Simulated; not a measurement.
Single-point calculation of Hf$_{8}$O$_{15}$ (part 1 of 2)

Hf$_{8}$O$_{15}$ (defect cell, 23 atoms in the cell), computed with DFT, PBE, plane waves, PAW, Ueff = 2 eV on Hf d, spin-polarised.

The structure derives from a Materials Project entry. Figures and captions count atoms from 1; the log counts them from 0 in places.

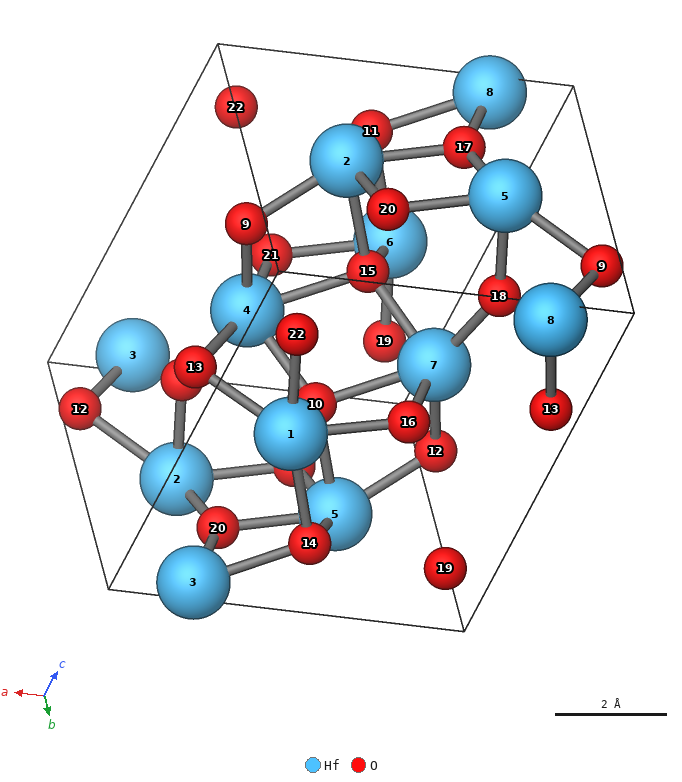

Figure 1. The structure (ball-and-stick view of the cell of the calculation, seen at an oblique angle; atoms are numbered from 1 in the order of the input).

### Key numbers

```tsv
quantity	value
outcome	converged
electrons treated	298
free energy	−134308.8605 eV
Fermi energy	16.873 eV
gap on the k-point mesh	1.92 eV
net moment of the cell	0.00 μB
integrated absolute moment	0.00 μB
largest force (length of the vector)	0.212 eV/Å
hardware	8 threads of Arm Neoverse V1, 24 GiB of memory available, shared host
wall time	20 s (CPU time 2.6 min)
peak memory	2.1 GiB
```

Settings chosen away from the usual ones: hamiltonian.hubbard set to {"sites": [{"species": "Hf", "l": "d", "u_eff": 2.0}], "double_counting": "fll"}. The program warns: some starting moments were not kept. Spin–orbit coupling is left out, which matters for Hf.

### Input
```yaml
crystal:
  lattice:
    - [4.2678165505, 0.0, 5.2715618527]
    - [-5.1609167955, 5.2121152647, 0.0053389046]
    - [-5.1609167955, -5.2121152647, 0.0053389046]
  atoms:
    - { symbol: Hf, position: [0.7107134736, 0.94371125, 0.4874449356], spin: 0.4 }
    - { symbol: Hf, position: [0.7077174641, 0.4429015824, 0.9881191484] }
    - { symbol: Hf, position: [0.7904186488, 0.0107770256, 0.0573820029], spin: 0.4 }
    - { symbol: Hf, position: [0.7907606578, 0.5089357594, 0.5540421694] }
    - { symbol: Hf, position: [0.2930775291, 0.5559423305, 0.0134773047] }
    - { symbol: Hf, position: [0.2901108399, 0.0530915881, 0.5106745183], spin: 0.4 }
    - { symbol: Hf, position: [0.2099347785, 0.4883841669, 0.4448372214], spin: 0.4 }
    - { symbol: Hf, position: [0.207354122, 0.9900725996, 0.9452943766] }
    - { symbol: O, position: [0.9759630034, 0.6342600416, 0.8912161753] }
    - { symbol: O, position: [0.5251446461, 0.6063670864, 0.3653079403] }
    - { symbol: O, position: [0.5222858255, 0.1076610841, 0.8658915283] }
    - { symbol: O, position: [0.0235112675, 0.3630866467, 0.1098324055] }
    - { symbol: O, position: [0.0229091764, 0.8715387544, 0.6040268877] }
    - { symbol: O, position: [0.4824717754, 0.8954213447, 0.1384841896] }
    - { symbol: O, position: [0.4679529722, 0.3864421641, 0.6316302006] }
    - { symbol: O, position: [0.348166984, 0.8035349288, 0.4722804522] }
    - { symbol: O, position: [0.3500882826, 0.3062353987, 0.9797568715] }
    - { symbol: O, position: [0.1516295895, 0.5224872276, 0.6946993542] }
    - { symbol: O, position: [0.1512829433, 0.0252305746, 0.1965881733], spin: 0.4 }
    - { symbol: O, position: [0.6501736304, 0.6934456094, 0.0218403864] }
    - { symbol: O, position: [0.6548526616, 0.1954840221, 0.5222098451] }
    - { symbol: O, position: [0.8514097289, 0.9780112744, 0.8056665311] }
    - { symbol: O, position: [0.8496723799, 0.4767624519, 0.3051370845] }
  host:
    lattice:
      - [5.1609167955, 0.0, -0.0053389046]
      - [0.0, 5.2121152647, 0.0]
      - [-0.893100245, 0.0, 5.2769007573]
    atoms:
      - { symbol: Hf, position: [0.2757342939, 0.4570632233, 0.7083729902] }
      - { symbol: Hf, position: [0.7242657061, 0.9570632233, 0.7916270098] }
      - { symbol: Hf, position: [0.7242657061, 0.5429367767, 0.2916270098] }
      - { symbol: Hf, position: [0.2757342939, 0.0429367767, 0.2083729902] }
      - { symbol: O, position: [0.4491832226, 0.742786629, 0.9766468631] }
      - { symbol: O, position: [0.5508167774, 0.242786629, 0.5233531369] }
      - { symbol: O, position: [0.5508167774, 0.257213371, 0.0233531369] }
      - { symbol: O, position: [0.4491832226, 0.757213371, 0.4766468631] }
      - { symbol: O, position: [0.0671205964, 0.3286479023, 0.3484179355] }
      - { symbol: O, position: [0.9328794036, 0.8286479023, 0.1515820645] }
      - { symbol: O, position: [0.9328794036, 0.6713520977, 0.6515820645] }
      - { symbol: O, position: [0.0671205964, 0.1713520977, 0.8484179355] }
basis:
  ecutwfc: 420
  xc_grid: 2
kpoints:
  mp_grid: { grid: [2, 2, 2], shift: [0.5, 0.5, 0.5] }
hamiltonian:
  xc: pbe
  hubbard: { sites: [{ species: Hf, l: d, u_eff: 2.0 }], double_counting: fll }
scf:
  occupations: { method: gaussian, width: 0.02 }
  lower_state_search: "off"
output:
  forces: true
  eigenvalues: true
magnetization:
  spin_polarized: true
```

Launch command:
```bash
dft run input.yaml --threads 8 --pin off --max-ram 16384MiB --backend cpu --events-out ev --progress --plain --runs-dir out
```

### What the program printed
```
Hf: projections on atomic orbitals take those of the free atom [Kr 4d10] 4f14 5s2 5p6 5d2 6s2, of charge +0.00 (hamiltonian.pseudopotentials.projection_atoms); the dataset's partial waves leave at most 4.9e-5 of an orbital's norm unspanned inside its sphere
O: projections on atomic orbitals take those of the free atom [He] 2s2 2p4, of charge +0.00 (hamiltonian.pseudopotentials.projection_atoms); the dataset's partial waves leave at most 1.9e-8 of an orbital's norm unspanned inside its sphere
Engine: dft, aarch64-unknown-linux-gnu
Pseudopotentials: kind: paw
Pseudopotential: Hf, paw, valence charge 26, recommended cutoff 420 eV (normal), Hf.paw
Pseudopotential: O, paw, valence charge 6, recommended cutoff 420 eV (normal), O.paw
Functional definition: PBE
  parameter kappa = 0.804
  parameter beta = 0.06672455060314922
  exchange = pbe_x(kappa = kappa, mu = beta*pi^2/3)
  correlation = pbe_c(beta = beta)
Crystal: 23 atoms, lattice volume = 283.840 Å³
Basis set: ecut = 420 eV, 5549 PW (Γ), exchange–correlation on 96×100×100 points (8 copies of the dense FFT grid, shifted against one another)
Bands: 180, of which v1, the nominal top of the filled ones, is band 149 counted from 1 (148 counted from 0)
Symmetry: 1 space group operations
Space group: P1 (ITA 1), of the structure as read, at distance tolerance 6.6e-5 Å
Magnetic group: BNS 1.1 (UNI 1), of the structure as read, at distance tolerance 6.6e-5 Å
k-points: 4 of 8 (time reversal used)
Non-local potential: Hf, projectors of the file, l = 0: 3, l = 1: 2, l = 2: 2, l = 3: 3
Non-local potential: O, projectors of the file, l = 0: 2, l = 1: 2, l = 2: 1
PAW form: soft (Blöchl's): semilocal exchange-correlation on the pseudo side does not see the compensation charge
PAW one-centre angular grid: Hf, 590 points (default); XC on 64 Gauss nodes
PAW one-centre angular grid: O, 110 points (default); XC on 64 Gauss nodes
Initial density: superposition of atomic densities (chi_scale 0.1, normalization cell, long waves kept (reshape's long-wave potential 0.12 eV rms))
Starting moments: Σ|m| = 2 μB on 5 of 23 sites
Initial wavefunctions: pseudopotential atomic-orbital guess
Functional: x = pbe(κ = 0.804, μ = 0.2195149727645171), c = pbe(β = 0.06672455060314922)
SCF iter   1: F=—  HF=-134312.731103 eV  |F-HF|=—  |Δ(HF+E_count)|=         —  Δρ=4.75e-2 (↑3.61e-2 ↓4.75e-2)  dr2=1.63e1  dr2_m=7.04e-1  M=0.000 μB ∫|m|=0.355 μB  β_m=0.30  ethr=3.10e-3  ⟨swp⟩=5.2  Hψ=4210  notcnv=0  defer=106
preconditioner: auto → Resta (q_TF=auto, 2.751 Å⁻¹)  ε∞=4.8  [insulator: Δε(μ)=1.830 eV  Ē_g=19.068 eV  σ=0.020 eV  W_gap=1.00  n_scr=104 (ndim 8)  ℏωp=37.0 eV  f_vac=0.011  D(μ)=0.00/eV (n_scr^D=0)  ε∞_Penn≈4.8]
spin=Collinear: Resta preconditioning applied to the charge; magnetization (m = ρ↑ − ρ↓) channel mixes plain (no charge-response kernel on spin).
SCF iter   2: F=—  HF=-134310.432166 eV  |F-HF|=—  |Δ(HF+E_count)|=    2.30e0  Δρ=3.21e-2 (↑2.45e-2 ↓3.21e-2)  dr2=7.53e0  dr2_m=3.58e-1  M=0.000 μB ∫|m|=0.255 μB  β_m=0.30  ethr=3.10e-3  ⟨swp⟩=2.0  Hψ=1706  notcnv=0  defer=198
SCF iter   3: F=—  HF=-134308.860335 eV  |F-HF|=—  |Δ(HF+E_count)|=    1.57e0  Δρ=1.32e-2 (↑1.18e-2 ↓1.32e-2)  dr2=1.19e0  dr2_m=1.84e-1  M=0.000 μB ∫|m|=0.183 μB  β_m=0.30  ethr=2.53e-3  ⟨swp⟩=3.2  Hψ=3059  notcnv=0  defer=199
SCF iter   4: F=—  HF=-134308.734725 eV  |F-HF|=—  |Δ(HF+E_count)|=   1.26e-1  Δρ=8.31e-3 (↑8.31e-3 ↓5.99e-3)  dr2=1.63e-1  dr2_m=9.28e-2  M=0.000 μB ∫|m|=0.142 μB  β_m=0.30  ethr=3.98e-4  ⟨swp⟩=2.6  Hψ=2783  notcnv=0  defer=198
SCF iter   5: F=—  HF=-134308.817522 eV  |F-HF|=—  |Δ(HF+E_count)|=   8.28e-2  Δρ=5.76e-3 (↑5.76e-3 ↓3.97e-3)  dr2=4.92e-2  dr2_m=4.79e-2  M=0.000 μB ∫|m|=0.110 μB  β_m=0.30  ethr=5.48e-5  ⟨swp⟩=2.5  Hψ=2535  notcnv=0  defer=199
SCF iter   6: F=—  HF=-134308.836608 eV  |F-HF|=—  |Δ(HF+E_count)|=   1.91e-2  Δρ=3.29e-3 (↑3.29e-3 ↓3.12e-3)  dr2=8.23e-3  dr2_m=2.46e-2  M=0.000 μB ∫|m|=0.086 μB  β_m=0.30  ethr=1.65e-5  ⟨swp⟩=3.0  Hψ=2478  notcnv=0  defer=199
SCF iter   7: F=—  HF=-134308.849052 eV  |F-HF|=—  |Δ(HF+E_count)|=   1.24e-2  Δρ=2.31e-3 (↑2.20e-3 ↓2.31e-3)  dr2=1.22e-3  dr2_m=1.27e-2  M=0.000 μB ∫|m|=0.067 μB  β_m=0.30  ethr=2.76e-6  ⟨swp⟩=2.4  Hψ=2485  notcnv=0  defer=199
Mixer restart at iter 7: flushing history
spin-set hold released at iteration 7 (site moments contracting): the magnetisation degrees of freedom join the quasi-Newton model from the next iteration; the mixer history was flushed
SCF iter   8: F=—  HF=-134308.854104 eV  |F-HF|=—  |Δ(HF+E_count)|=   5.05e-3  Δρ=1.69e-3 (↑1.57e-3 ↓1.69e-3)  dr2=7.87e-4  dr2_m=6.65e-3  M=0.000 μB ∫|m|=0.053 μB  β_m=0.65  ethr=4.10e-7  ⟨swp⟩=2.0  Hψ=2401  notcnv=0  defer=199
SCF iter   9: F=—  HF=-134308.860459 eV  |F-HF|=—  |Δ(HF+E_count)|=   6.35e-3  Δρ=2.16e-4 (↑2.16e-4 ↓1.64e-4)  dr2=2.16e-4  dr2_m=4.20e-5  M=0.000 μB ∫|m|=0.010 μB  β_m=0.65  ethr=2.64e-7  ⟨swp⟩=2.1  Hψ=2465  notcnv=0  defer=199
SCF iter  10: F=—  HF=-134308.860478 eV  |F-HF|=—  |Δ(HF+E_count)|=   1.96e-5  Δρ=9.39e-5 (↑9.02e-5 ↓9.39e-5)  dr2=5.12e-5  dr2_m=1.39e-5  M=0.000 μB ∫|m|=0.006 μB  β_m=0.74  ethr=7.25e-8  ⟨swp⟩=2.0  Hψ=2401  notcnv=0  defer=199
SCF iter  11: F=—  HF=-134308.860493 eV  |F-HF|=—  |Δ(HF+E_count)|=   1.47e-5  Δρ=5.64e-5 (↑4.28e-5 ↓5.64e-5)  dr2=2.21e-5  dr2_m=2.09e-6  M=0.000 μB ∫|m|=0.003 μB  β_m=0.76  ethr=1.72e-8  ⟨swp⟩=2.0  Hψ=2347  notcnv=0  defer=199
SCF iter  12: F=—  HF=-134308.860505 eV  |F-HF|=—  |Δ(HF+E_count)|=   1.16e-5  Δρ=2.37e-5 (↑2.37e-5 ↓1.85e-5)  dr2=5.58e-6  dr2_m=1.29e-7  M=0.000 μB ∫|m|=0.001 μB  β_m=0.77  ethr=7.41e-9  ⟨swp⟩=2.0  Hψ=2285  notcnv=0  defer=199
SCF iter  13: F=—  HF=-134308.860507 eV  |F-HF|=—  |Δ(HF+E_count)|=   2.60e-6  Δρ=5.47e-6 (↑5.47e-6 ↓5.13e-6)  dr2=4.89e-7  dr2_m=3.93e-9  M=0.000 μB ∫|m|=0.000 μB  β_m=0.88  ethr=1.87e-9  ⟨swp⟩=2.0  Hψ=2177  notcnv=0  defer=199
SCF iter  14: F=—  HF=-134308.860508 eV  |F-HF|=—  |Δ(HF+E_count)|=   5.38e-7  Δρ=3.75e-6 (↑3.31e-6 ↓3.75e-6)  dr2=1.07e-7  dr2_m=4.45e-9  M=0.000 μB ∫|m|=0.000 μB  β_m=0.78  ethr=1.64e-10  ⟨swp⟩=2.0  Hψ=2177  notcnv=0  defer=199
iter 15 did not close the SCF: its close was put off for a magnetic moment that had not settled (scf_convergence_deferred on its scf_iter line)
SCF iter  15: F=-134308.860508 eV  HF=-134308.860508 eV  |F-HF|=2.68e-9  |Δ(HF+E_count)|=   2.74e-8  Δρ=1.68e-6 (↑1.68e-6 ↓1.43e-6)  dr2=1.18e-8  dr2_m=3.65e-9  M=0.000 μB ∫|m|=0.000 μB  β_m=0.89  ethr=3.36e-11  ⟨swp⟩=11.0  Hψ=6367  notcnv=0
SCF iter  16: F=-134308.860508 eV  HF=-134308.860508 eV  |F-HF|=1.72e-9  |Δ(HF+E_count)|=   8.96e-9  Δρ=3.84e-7 (↑3.84e-7 ↓3.78e-7)  dr2=8.86e-10  dr2_m=1.47e-10  M=0.000 μB ∫|m|=0.000 μB  ethr=3.95e-12  ⟨swp⟩=1.6  Hψ=3978  notcnv=0
WARN: the starting moments were not kept: the SCF closed with an absolute magnetisation of 3.8e-5 μB, where they sum to 2 μB in size (5 sites). That is at most 0.1 of that sum. Measured as dr2_m measures the in/out step, that magnetisation stands 6.9e-11 eV from none, at or under the dr2_threshold of 1.0e-7 eV: it is no larger than a step whose dr2_m would equal this threshold. The system may hold no moment; this SCF shows only that its start led to no more than that. To try another start: raise the starting moments (crystal.atoms[].spin, magnetization.per_species, magnetization.initial_magnetization, or on a non-collinear deck that types none of these the spinor_matrix: blocks that start its atoms; where the total moment is fixed, keep their sum and leave initial_magnetization as it is; typed ones take the place of any that the run laid by itself, positive ones on a crystal's lanthanoids without a Hubbard term where scf.initial_density.shell_occupations: [] is typed) or, if the notice of its spin-set hold's release reads "site moments contracting" or "site moments show no strong build", lengthen the hold (scf.mixing.spin_hold: { on: { confirm: 4 } }). Each may lead to a state that holds a moment. A second SCF, from the converged charge density, with the starting moments and any scf.initial_density.shell_occupations laid on it anew, would have followed, and was not run: the deck does not ask for one (magnetization.retry_lost_moments is false, the default). To let it run, set magnetization.retry_lost_moments: true and run the deck again, where that key's refused combinations let it; where memory then withholds it, that run's warning says so.
SCF 1 converged in 16 iterations: F = -134308.860508 eV  dr2 = 8.86e-10
  greatest PAW one-centre occupation: 0.999 electrons in one spin orbital (limit 2), on the Hf atom at site 1 (counted from 0), in its partial waves of l = 0
```

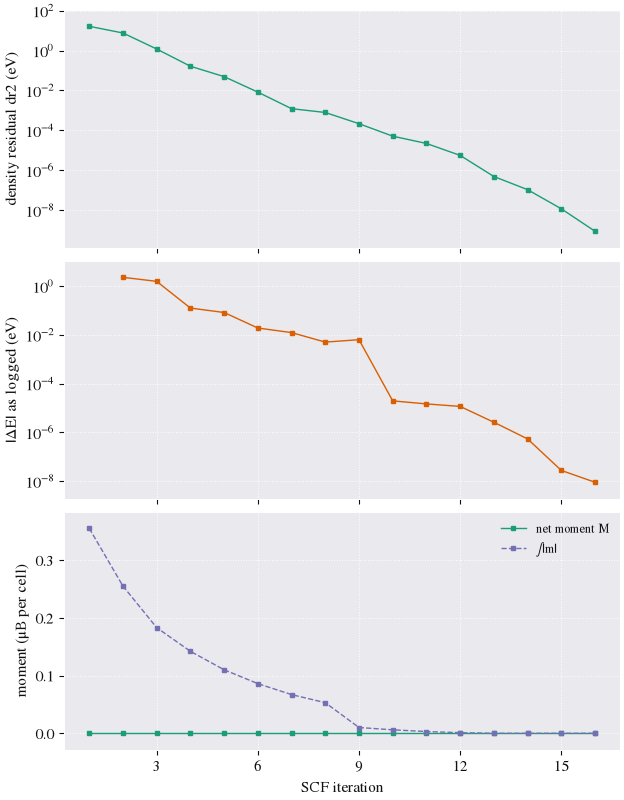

Figure 2. Convergence of the self-consistent field: density residual dr2, size of the energy change and magnetic moment against the SCF iteration. The residual falls at every step. The net moment stays at 0.0 μB per cell, and ∫|m| falls to zero.

```
SCF converged after 16 iterations
Magnetization: 0.0000 μB (149.0000 up, 149.0000 down)
Absolute magnetization: 0.0000 μB (∫|ρ↑−ρ↓|, with the PAW one-centre terms)
Spin contamination: 0.0000 ħ² per cell (⟨S²⟩ above its minimum at these occupations)
Per-site moments (μB) at R_I (Å): [(-8.992040016376806e-8, 0.8482310107990687), (-1.0091151200571537e-7, 0.844667821144432), (1.072410902276807e-6, 0.8455023696648397), (-1.820141018473247e-7, 0.8367919530214024), (-1.3204514608471345e-7, 0.8498490318157591), (2.3215260924826582e-7, 0.8391173230007856), (-1.1803138970885915e-6, 0.8423895200748183), (1.750704150781707e-7, 0.8419112973233286), (1.9143974901049556e-8, 0.8933738479696706), (6.236757016332263e-7, 0.8871510103430285), (2.48645505920601e-7, 0.8901310970604195), (4.832193116301166e-7, 0.8906166062375525), (6.962044343131257e-7, 0.8758105895366902), (2.9188913812301745e-7, 0.901468875344536), (5.835510211620305e-7, 0.8804696324346869), (1.0818844992275217e-6, 0.8423895200748183), (-7.046179449669666e-8, 0.8419112973233286), (5.160149156370091e-7, 0.8498490318157591), (-2.1695668637955928e-6, 0.8391173230007856), (3.4980051595581436e-7, 0.8455023696648397), (6.086041721813092e-7, 0.8367919530214024), (7.604252842079556e-7, 0.8482310107990687), (3.9074568960275246e-7, 0.844667821144432)]
Free energy (F): -134308.860508 eV
Harris-Foulkes:  -134308.860508 eV  (|F-HF|=1.72e-9)
Internal energy: -134308.860508 eV  (E = F + TS)
E sigma→0 (E₀):  -134308.860508 eV
Fermi energy:    16.872614 eV
--- Per-component energies (eV) ---
  E_band       = -251.571977
  E_kinetic    = 5991.482925
  E_local      = -50057.949988  (includes V_loc(G=0)·N_el)
  E_nonlocal   = -9224.763680
  E_hartree    = 22851.617916
  E_xc         = -3505.079164
  E_vxc        = -3539.177076  (∫ρ·V_xc dr)
  E_hubbard    = 13.204149  (on-site DFT+U / exact-exchange correction)
  E_vhub       = 9.295199  (the Hubbard potential's part of the band-sum identity)
  E_paw        = -57787.963269  (= ΣΔE_a)
  E_vpaw       = 10866.268105  (= ΣTr[D̂ρ^β])
  E_aug_tail   = 0.037311  (compensation charges beyond the density's cutoff)
  E_ewald      = -42589.446708
  E_smearing   = -0.000000  (= −TS)
  E_closure    = 0.000000  (closes the sum)
  Σ components = -134308.860508   (vs F -134308.860508, Δ=0.00e0)
```
